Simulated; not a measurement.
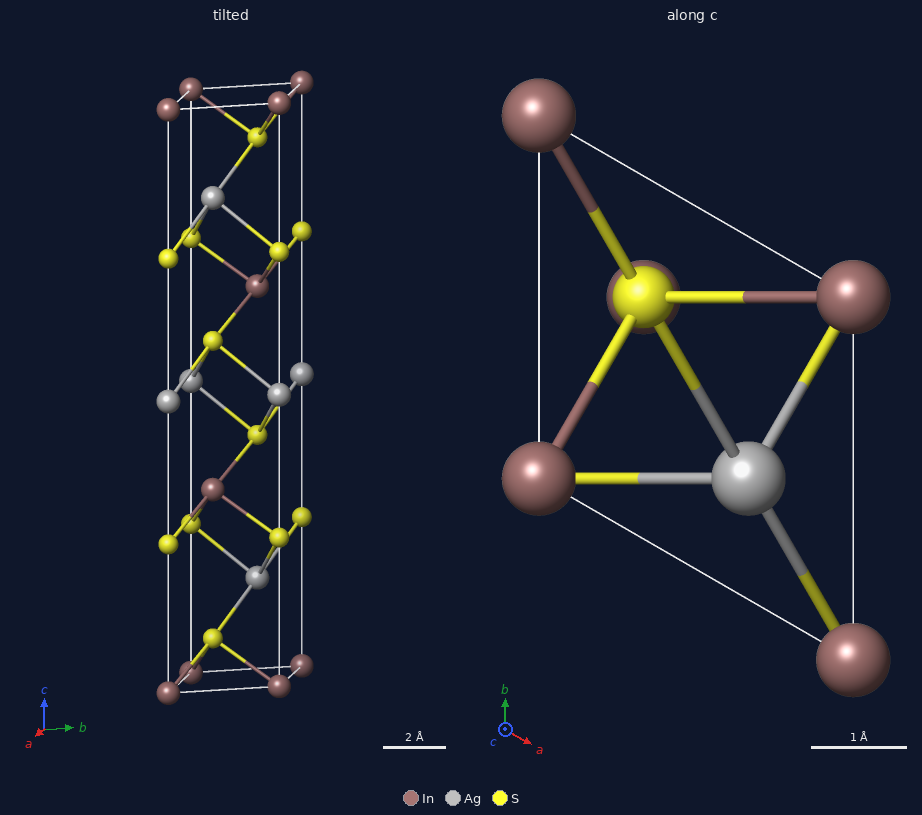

This ball-and-stick model is shown slightly off an axis and along the c axis. The parallelepiped is the conventional unit cell. Cell: a = 3.82 Å, b = 3.82 Å, c = 19.33 Å, α = 90.00°, β = 90.00°, γ = 120.00°.

Its origin is a structure as deposited in the Crystallography Open Database. Earlier steps of the study may have refined or changed the cell and positions. The program was used for an electronic-structure calculation on it.

### What is this?

The formula is InAgS₂. Space group: R-3m (No. 166). Lattice: rhombohedral (trigonal R). Prototype: α-NaFeO₂ type. With Z = 3, the cell contains 3 In, 3 Ag, 6 S. Each In atom has six S in an octahedral arrangement at about 2.7 Å around it. Ag bonds to six S in an octahedral arrangement at about 2.8 Å. The S atoms are each bonded to three Ag and three In in an octahedral arrangement (about 2.8 Å to Ag, 2.7 Å to In). The bonds build a three-dimensional framework.

All computed values are from the program, DFT PBEsol, scalar-relativistic, plane waves, PAW. Settings: 420 eV cutoff, k-points about 0.16 Å⁻¹ apart, Gaussian smearing of 0.01 eV, no spin polarisation.

### What is the electronic character?

A semiconductor at this level, with a gap of 0.06 eV, indirect.

### How charged are the atoms, by the Bader scheme?

In +1.24 e; Ag +0.46 e; S -0.85 e.

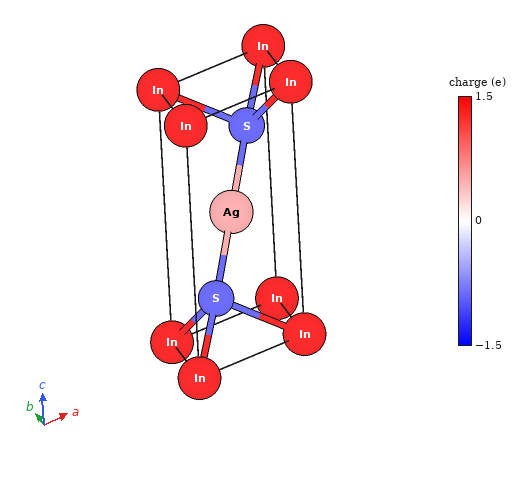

The atoms coloured by those charges. The run's cell of 4 atoms is drawn in a reduced setting, so axes and origin can differ from the first picture.

### Is the structure in equilibrium?

No. The largest force is 0.05 eV/Å, on S. The pressure is -4.1 GPa, so the cell would contract.

Cost: the PBEsol single point behind this (4 atoms in its input) took 60 s of wall time on one thread (processor not recorded). Command: `dft run input.yaml --threads 1 --pin off --max-ram 2560MiB --backend cpu --events-out ev --progress --plain --runs-dir out`. The program was a development build.
